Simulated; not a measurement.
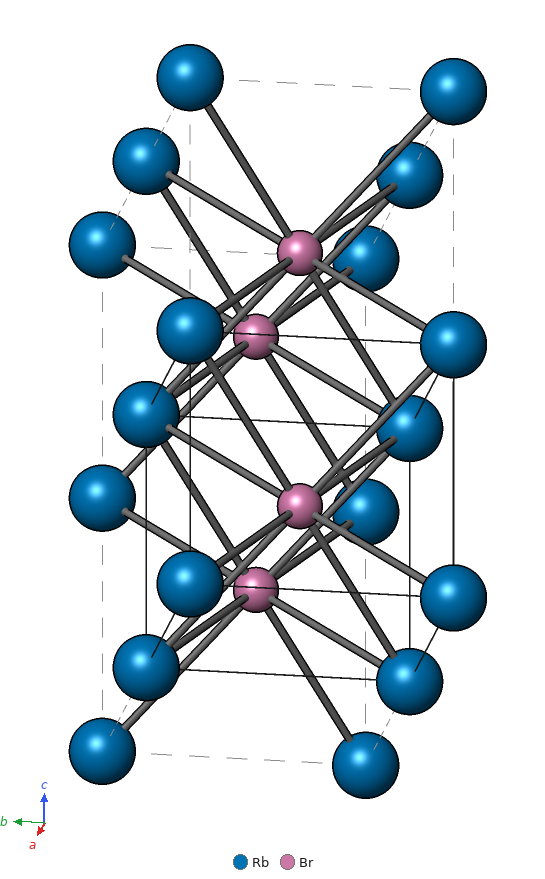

Ball-and-stick drawing of the structure, looking from a general direction. A 2×1×2 array of cells is drawn; the conventional unit cell has the solid edges.

What is this?

Formula: RbBr. Space group: Pm-3m (No. 221). Lattice: primitive cubic. It belongs to the family called caesium chloride (CsCl, B2) type. Cell content 1 Rb, 1 Br; Z = 1. Each Rb atom is coordinated by eight Br in a cubic arrangement. Br is coordinated by eight Rb in a cubic arrangement. The bonds build a three-dimensional framework.

Starting structure: a structure listed in the Materials Project. The cell was then strained or its atoms displaced on purpose. A calculation with the program used it as input.

The run behind this (2 atoms in its input) took 4.8 s of wall time on one thread (processor not recorded). The program was a development build.
